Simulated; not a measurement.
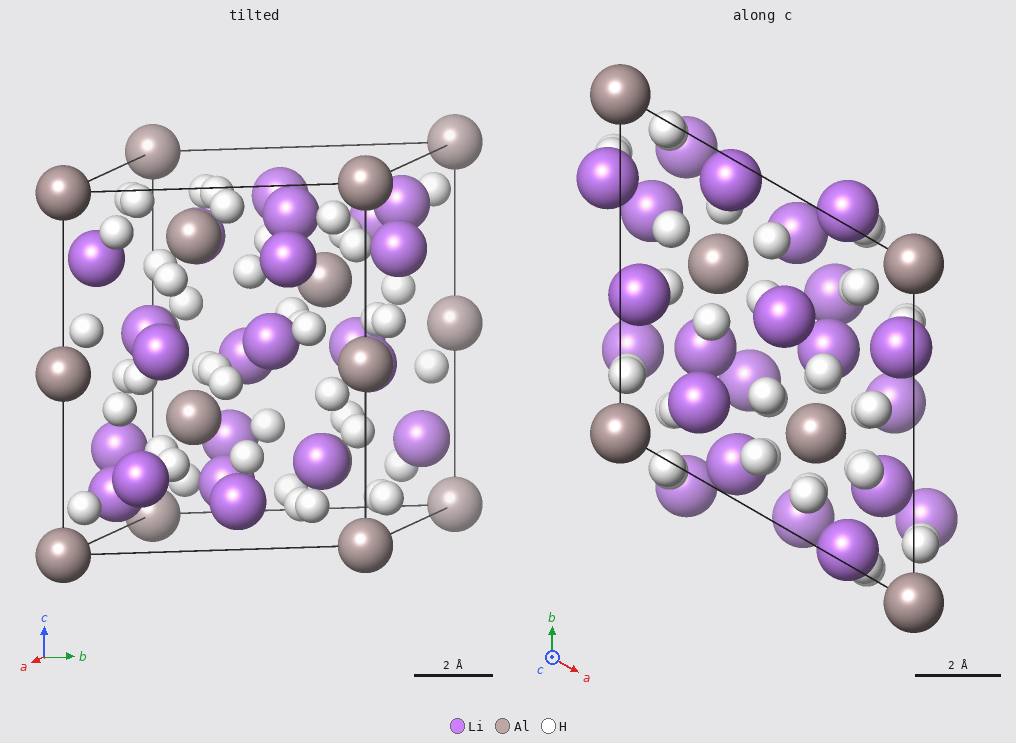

The image is a spheres-only drawing of a crystal, viewed slightly off an axis and along the c axis. The frame is the conventional unit cell; atoms at its boundary are shown with their periodic copies.

Li$_{3}$AlH$_{6}$, space group R-3 (No. 148), a = 7.984 Å, b = 7.984 Å, c = 9.412 Å, α = 90.00°, β = 90.00°, γ = 120.00°. Its origin is a structure listed in the Materials Project. Earlier steps of the study, as a rule a relaxation of our own, may have changed the cell and positions, so they can lie some per cent off the listed ones. A calculation with the program used it as input.

This one geometry was computed with an electronic-structure code (DFT, plane waves, PAW) at four levels of theory: PBE0, r2SCAN, HSE06 and PBE. It was relaxed beforehand with r2SCAN.

> How does the band gap change with the level of theory?

PBE: a gap of 3.66 eV, indirect; r2SCAN: a gap of 4.19 eV, indirect; HSE06: a gap of 4.68 eV, indirect; PBE0: a gap of 5.39 eV, indirect.

> Collect the results in a table.

| level | cutoff (eV) | k-mesh of the run's cell | gap (eV) | pressure (GPa) |
| --- | --- | --- | --- | --- |
| PBE0 | 420 | 4×4×4 | 5.39 | 0.0 |
| r2SCAN | 500 | 6×6×6 | 4.19 | 0.0 |
| HSE06 | 420 | 4×4×4 | 4.68 | -0.1 |
| PBE | 420 | 6×6×6 | 3.66 | 0.8 |

Gaps are taken on the k-mesh or band path of each run.

Wall time of the runs with 20 atoms in the input: PBE band structure, 14 s; r2SCAN single point, 16 s; PBE0 single point, 58 s; HSE06 single point, 63 s. They ran on one NVIDIA H100 GPU, with 2 threads of AMD EPYC 7R13 (Zen 3). The times give a sense of scale, and aren't a controlled comparison. The hosts were shared, and the program was a development build.
